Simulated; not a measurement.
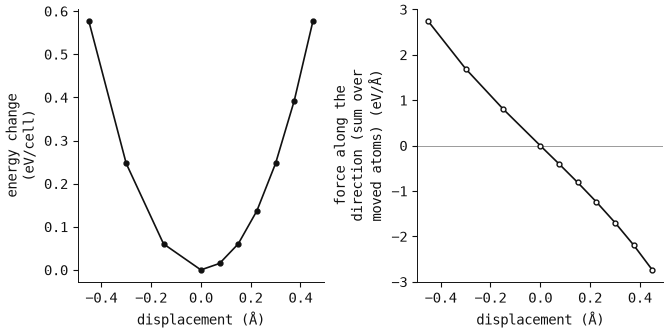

Figure. Energy change and force along the direction (sum over moved atoms) against displacement for CaF₂, space group Fm-3m (No. 225).

The points at displacement −0.3, 0.15 and 0.45 follow from computed ones by symmetry.

The energy rises on both sides of the starting structure, which is therefore the lowest of these points. The energy change is 0.5765 eV/cell at displacement −0.450 Å and 0.5765 eV/cell at 0.450 Å; the lowest computed point is at displacement 0.000 Å (0.0000 eV/cell), and no other minimum shows. The force along the direction (sum over moved atoms) falls from 2.74 eV/Å at displacement −0.450 Å to −2.74 eV/Å at 0.450 Å, and changes sign near 0.00 Å. The harmonic force constant k (E = k x²/2 near the start) is 5.32 eV/Å².

Calculation: one atom of a crystal moved along a line, all else fixed, by plane-wave density functional theory with PAW datasets, free energies less that of the undisturbed cell; scalar-relativistic. Level: r2SCAN, no spin polarisation.

```tsv
setting	value
wave cutoff	500 eV
k mesh	4×4×4
occupations	Gaussian
smearing width	0.05 eV
k shift	(0, 0, 0) (mesh steps)
start	relaxed
moved atom	5
direction	(0, 0, 1) (Cartesian unit vector)
```

Structure:
```
CELL_PARAMETERS angstrom
5.43890 0.00000 0.00000
0.00000 -5.43890 0.00000
0.00000 0.00000 -5.43890
ATOMIC_POSITIONS crystal
Ca 0.00000 0.00000 0.00000
Ca 0.50000 0.50000 0.00000
Ca 0.50000 0.00000 0.50000
Ca 0.00000 0.50000 0.50000
F 0.25000 0.25000 0.25000
F 0.75000 0.75000 0.25000
F 0.75000 0.25000 0.75000
F 0.25000 0.75000 0.75000
F 0.75000 0.75000 0.75000
F 0.25000 0.25000 0.75000
F 0.25000 0.75000 0.25000
F 0.75000 0.25000 0.25000
```

Timing: 7 of the runs behind this (r2SCAN single point; inputs of 12 atoms) needed 11 to 35 s of wall time each (median 34 s), on one thread of Arm Neoverse V2. Launch command: `dft run input.yaml --threads 1 --pin off --max-ram 2560MiB --backend cpu --events-out ev --progress --plain --runs-dir out`. The hosts were shared, so the times are rough. The program was a development build.
